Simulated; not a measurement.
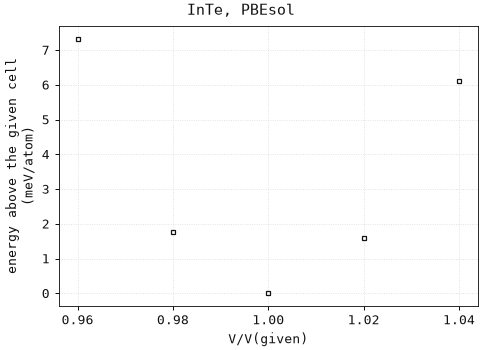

The plot gives the computed energy above the given cell against V/V(given) for InTe, space group Pm-3m (No. 221).

Starting cell:
```xyz
2
Lattice="3.7919 0.0000 0.0000 0.0000 3.7919 0.0000 0.0000 0.0000 3.7919" Properties=species:S:1:pos:R:3 pbc="T T T"
In    0.0000    0.0000    0.0000
Te    1.8960    1.8960    1.8960
```

Computed with an electronic-structure code: plane-wave density functional theory, PAW datasets, Gaussian smearing 0.05 eV: equation of state, the given zero-pressure cell scaled in volume with shape and atoms relaxed (as far as symmetry leaves them free). Level: PBEsol, no spin polarisation. The state reached is without moments.

- exact exchange fraction: 0
- fraction rule: fixed
- exchange screening: 0 1/Å
- wave cutoff: 420 eV
- k mesh: 6×6×6

V(given) is 27.26 Å³/atom.

From this curve and the settings, what does the calculation give for the pressure at the same points?

The pressure falls from 2.23 GPa at V/V(given) 0.96 to −1.75 GPa at 1.04, and changes sign near 1.00.

```csv
V/V(given),pressure (GPa)
0.96,2.23
0.98,1.05
1.00,0.00
1.02,-0.93
1.04,-1.75
```

Caveats: no spin-orbit coupling, which matters for these elements.

Run times: 5 of the runs behind this (PBEsol single point; inputs of 2 atoms) took 0.51 to 0.52 s of wall time each (median 0.52 s), on 4 threads of Arm Neoverse V2. Launch command: `dft run input.yaml --threads 4 --pin off --max-ram 8192MiB --backend cpu --events-out ev --progress --plain --runs-dir out`. The hosts were shared, and the program was a development build.
